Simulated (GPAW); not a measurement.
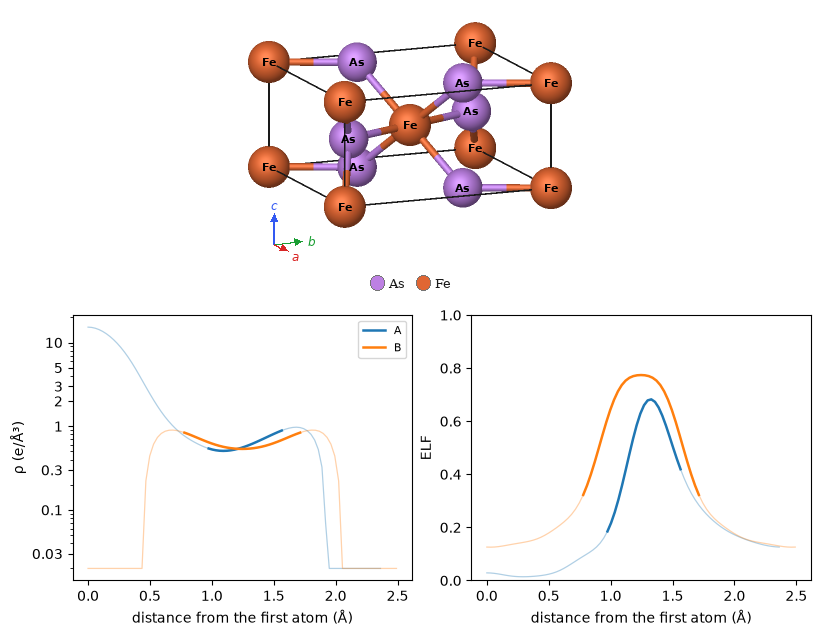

Figure. FeAs2. Valence pseudo-density and ELF along straight lines between neighbouring atoms. Thin, pale parts lie inside the atomic spheres. The structure is drawn too.

Space group Pnnm; not relaxed (largest force 0.3 eV/Å); computed pressure about −5 GPa in this cell; spin-polarised.

Method: GPAW, Kohn-Sham DFT of a periodic cell, PBEsol, PAW data sets made by gpaw-setup for the functional.

Core electrons are frozen (PAW), and the valence fields are smoothed inside the atomic spheres.

```
As Fe
1.0
     5.30120    0.00000    0.00000
     0.00000    5.98580    0.00000
     0.00000    0.00000    2.88220
As Fe
4 2
Direct
  0.32370 0.86240 0.50000
  0.67630 0.13760 0.50000
  0.82370 0.63760 0.00000
  0.17630 0.36240 0.00000
  0.50000 0.50000 0.50000
  0.00000 0.00000 0.00000
```

Which curve belongs to which contact (As–As and Fe–As)? The first atom named is at distance zero.

Answer. Curve A: Fe–As (2.36 Å): the density is about 0.52 e/Å³ at the midpoint; the ELF peaks at about 0.70 between the atoms. Curve B: As–As (2.49 Å): ρ at the midpoint is about 0.54 e/Å³; the ELF peaks at about 0.75 between the atoms (localised, covalent bonding).

Cost: the PBEsol single point behind this (6 atoms in its input) took 9.5 min on one thread of Arm Neoverse V1. The host was shared with other jobs.
